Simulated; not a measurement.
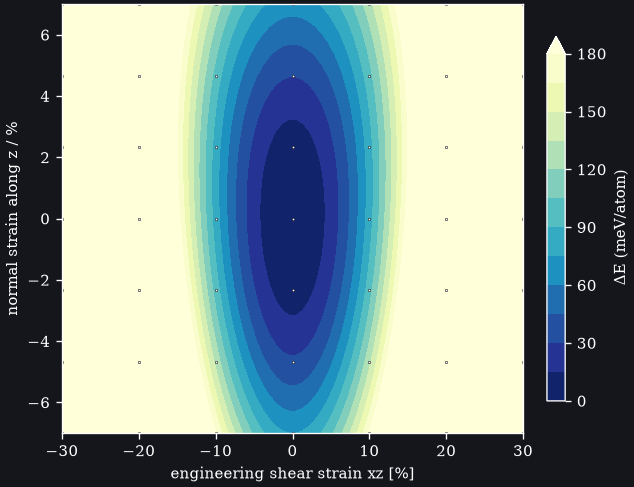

BN (F-43m, No. 216; 2 atoms in the cell). 
- The energy is mapped over two homogeneous strains.
- Coordinates scanned: (1) engineering shear strain xz; (2) normal strain along z.
- Nothing is relaxed (fractional coordinates fixed).
- Grid: 7 × 7 points; 28 points were computed and 21 follow by symmetry.
- Points are written as (first, second).
- Energies: meV/atom, counted from the lowest grid point.
- All numbers below come from an electronic-structure code, DFT PBE, scalar-relativistic, plane waves, PAW. Settings: cutoff 520 eV, k-mesh 12×12×12, gaussian smearing 0.05 eV, no spin polarisation.

In the figure: filled contours, dots at the grid points, one colour for all values above the top of the scale. Between grid points the surface is interpolated.

### Where is the minimum, and how stiff is the crystal against these two strains (in GPa)?

The interpolated minimum is at 0.0 % and 0.0 %. Divided by the cell volume of 11.9 Å³, the second derivatives of the energy there are about 440 GPa along the first strain and 780 GPa along the second, with a cross term of about 0 GPa (clamped ions). Round the minimum the two coordinates are nearly uncoupled.

PAW datasets: the set soft_1.

Timing: the run behind this (2 atoms in its input) took 5.3 min of wall time on one thread of Arm Neoverse N1. Launch command: `dft run input.yaml --threads 1 --pin off --max-ram 2048MiB --backend cpu --events-out ev --progress --plain --runs-dir out`. The host was shared, and the program was a development build.
